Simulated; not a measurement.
**MgAl8As8 (cell charge +2, with a compensating background) (cell with a defect): density, localisation and related maps**

Input file:

```
crystal:
  lattice:
    - [0.0, 5.675801601, -5.675801601]
    - [5.675801601, 5.675801601, 0.0]
    - [5.675801601, 0.0, -5.675801601]
  atoms:
    - { symbol: Al, position: [0.5, 0.0, 0.5] }
    - { symbol: Al, position: [0.5, 0.5, 0.5] }
    - { symbol: Al, position: [0.0, 0.0, 0.5] }
    - { symbol: Al, position: [0.0, 0.5, 0.5] }
    - { symbol: Al, position: [0.5, 0.0, 0.0] }
    - { symbol: Al, position: [0.5, 0.5, 0.0] }
    - { symbol: Al, position: [0.0, 0.0, 0.0] }
    - { symbol: Al, position: [0.0, 0.5, 0.0] }
    - { symbol: As, position: [0.125, 0.125, 0.125] }
    - { symbol: As, position: [0.125, 0.625, 0.125] }
    - { symbol: As, position: [0.625, 0.125, 0.125] }
    - { symbol: As, position: [0.625, 0.625, 0.125] }
    - { symbol: As, position: [0.125, 0.125, 0.625] }
    - { symbol: As, position: [0.125, 0.625, 0.625] }
    - { symbol: As, position: [0.625, 0.125, 0.625] }
    - { symbol: As, position: [0.625, 0.625, 0.625] }
    - { symbol: Mg, position: [0.7528236961, 0.7468055497, 0.7519902047] }
total_charge: 2
basis:
  ecutwfc: 420
  xc_grid: 2
kpoints:
  mp_grid: { grid: [2, 2, 2], shift: [0.0, 0.0, 0.0] }
hamiltonian:
  xc: pbesol
scf:
  occupations: { method: gaussian, width: 0.02 }
output:
  forces: true
  stress: false
  eigenvalues: true
  write_density: true
  write_potential: true
  elf: true
  volumetric_format: npy
relax:
  adjacent_minimum: "off"
  f_tol: 0.02
  max_steps: 60
```

Run with:

```sh
dft run input.yaml --threads 4 --pin off --max-ram 10240MiB --backend cpu --events-out ev --progress --plain --runs-dir out
```

The fields are those of the run's last geometry, not of the input's.

Method: DFT PBEsol, scalar-relativistic, plane waves, PAW.

The density is the valence pseudo-density of a PAW calculation; it isn't the true density close to the nuclei.

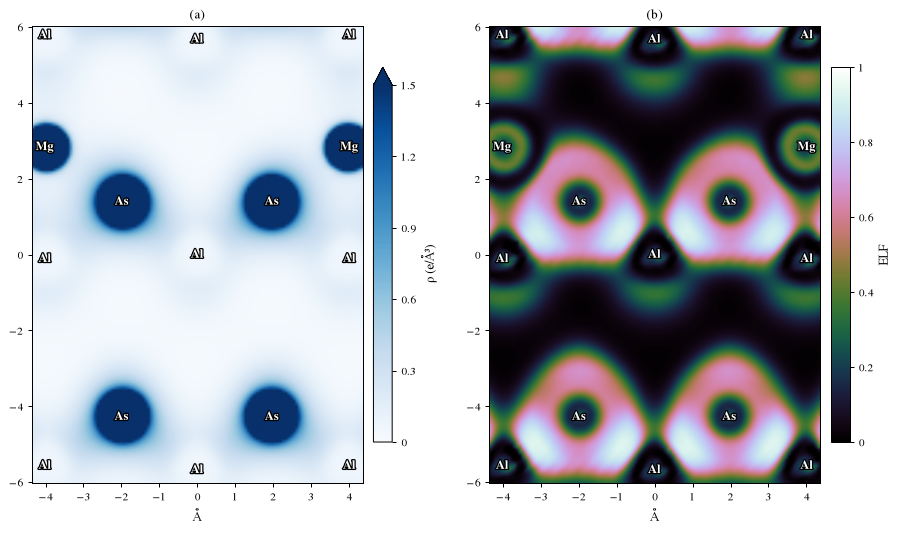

Figure 1. (a) valence charge density (pseudo); (b) ELF on the (11̄0) plane of the calculation cell.

### Describe what can be read from this map.

Atoms in the plane: Al, As and Mg. Al–As (2.42 Å): ρ is about 0.48 e/Å³ halfway; the ELF peaks at about 0.90 between the atoms. Mg–As (2.49 Å): ρ is about 0.32 e/Å³ halfway; the ELF is about 0.60 at the midpoint. Al–As (2.53 Å): the density is about 0.42 e/Å³ at the midpoint; the ELF peaks at about 0.90 between the atoms. Between the atoms the lowest density in this plane is 0.02 e/Å³.

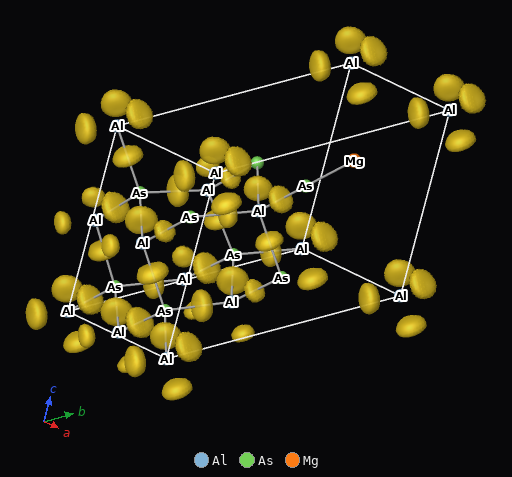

Figure 2. Isosurface of the ELF at 0.85 (yellow), seen slightly off an axis. Core shells and regions of very low density are left out. Sticks mark near contacts.

### What do the ELF domains correspond to?

The ELF exceeds this value in 32 regions between bonded Al–As atoms (shared pairs), counted in one cell of 17 atoms. Any copies at cell faces, edges or corners count once.


Al–As (2.41 Å): the ELF is about 0.90 at the midpoint.

### Metal or insulator at this level of theory?

It is gapped, with a Kohn–Sham gap of 1.0 eV at the computed k-points, an upper bound to the gap of this method.

Cost: a run of the PBEsol relaxation behind this (17 atoms in its input) took 16 s on 4 threads of Arm Neoverse V2, with a peak memory of 1.1 GiB. The host was shared with other jobs. The program was a development build.
